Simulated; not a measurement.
System: Ti₃Al, space group P-6m2 (No. 187).

The given structure:
```xyz
4
Lattice="2.9214 0.0000 0.0000 -1.4607 2.5300 0.0000 0.0000 0.0000 9.2010" Properties=species:S:1:pos:R:3 pbc="T T T"
Ti    1.4607    0.8433    0.0000
Ti    0.0000    1.6867    6.9043
Ti    0.0000    1.6867    2.2967
Al    1.4607    0.8433    4.6005
```

How it was computed, with an electronic-structure code: deformation of a crystal at fixed volume, lengths along the axis scaled against those across it, fractional coordinates fixed, by plane-wave density functional theory with PAW datasets, free energies less that of the undisturbed cell, pressure positive in compression; scalar-relativistic. Level: r2SCAN, no spin polarisation.

- wave cutoff: 500 eV
- k mesh: 24×24×6
- occupations: Gaussian
- smearing width: 0.15 eV
- k shift: (0, 0, 0) (mesh steps)
- start: relaxed
- path: axial
- axis direction: (0, 0, 1) (Cartesian unit vector)

Describe the result: the energy change and pressure against relative axial ratio. The relative axial ratio takes the values 0.85, 0.92, 0.96, 1.00, 1.10, 1.20.

The energy change is 149 meV/atom at relative axial ratio 0.85 and 170 meV/atom at 1.20; the lowest computed point is at relative axial ratio 1.00 (0 meV/atom), and no other minimum shows among the points. The pressure goes from 1.967 GPa at relative axial ratio 0.85 to 0.237 GPa at 1.20, not monotonically, with a low of −0.112 GPa at 1.10, and changes sign near 1.02 and 1.13.

```
axial ratio relative to the start  energy change (meV/atom)  pressure (GPa)
                             0.85                       149           1.967
                             0.92                        43           0.871
                             0.96                        10           0.353
                             1.00                         0           0.020
                             1.10                        51          -0.112
                             1.20                       170           0.237
```

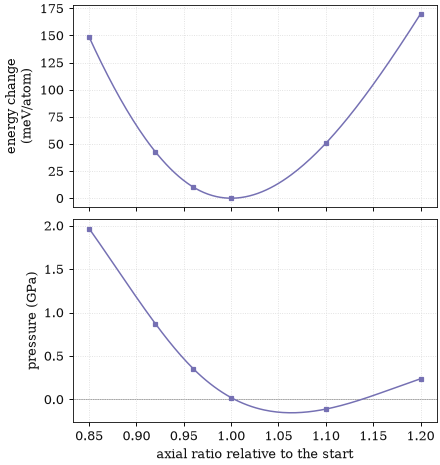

Caveats: the atomic fractions, and in a volume scan the shape, are frozen while scaling, which makes layered, chain and framework solids too stiff.

Run times: 6 of the runs behind this (r2SCAN single point; inputs of 4 atoms) needed 1.9 to 2.9 min of wall time each (median 2.5 min), on one thread of Intel Xeon at 2.5 GHz (Skylake/Cascade Lake). Launch command: `dft run input.yaml --threads 1 --pin off --max-ram 2560MiB --backend cpu --events-out ev --progress --plain --runs-dir out`. The hosts were shared, so the times are rough. The program was a development build.
